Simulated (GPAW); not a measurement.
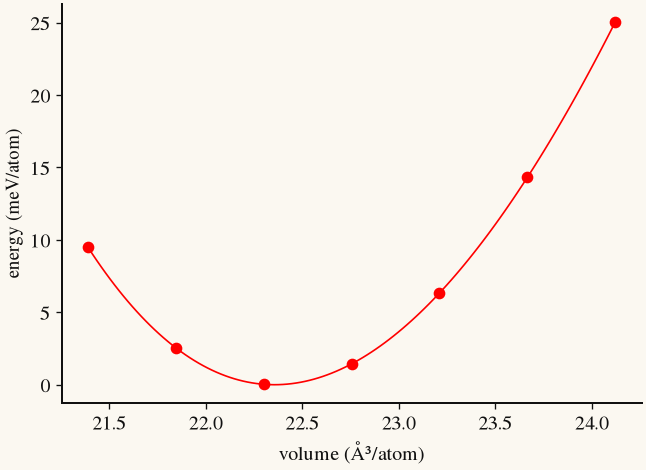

The figure shows the energy against volume.

Method: PAW DFT in plane waves, on a grid or in atomic orbitals, no spin polarisation; energies at scaled volumes of the given cell, shape and fractions fixed, counted from the fit's minimum, third-order Birch-Murnaghan fit (GPAW 26.7.0). Level: revPBE with D3.

Q: For which of these solids was it computed?
A. W, Im-3m (No. 229)
B. AlP, F-43m (No. 216)
C. ZnSe, F-43m (No. 216)

A: C, ZnSe: energy from 0.02 meV/atom to 25.03 meV/atom, V0 22.36 Å³/atom, B0 66.8 GPa. The others give: AlP, energy from 0.15 meV/atom to 34.55 meV/atom, V0 20.54 Å³/atom, B0 87.2 GPa; W, energy from 0.04 meV/atom to 89.35 meV/atom, V0 15.56 Å³/atom, B0 328 GPa.

Run times: 3 timed runs behind this (revPBE+D3 equation of state) took 46 to 89 s of wall time each, on one thread of Arm Neoverse V1 or Intel Xeon Platinum 8488C (Sapphire Rapids). The hosts were shared with other jobs.
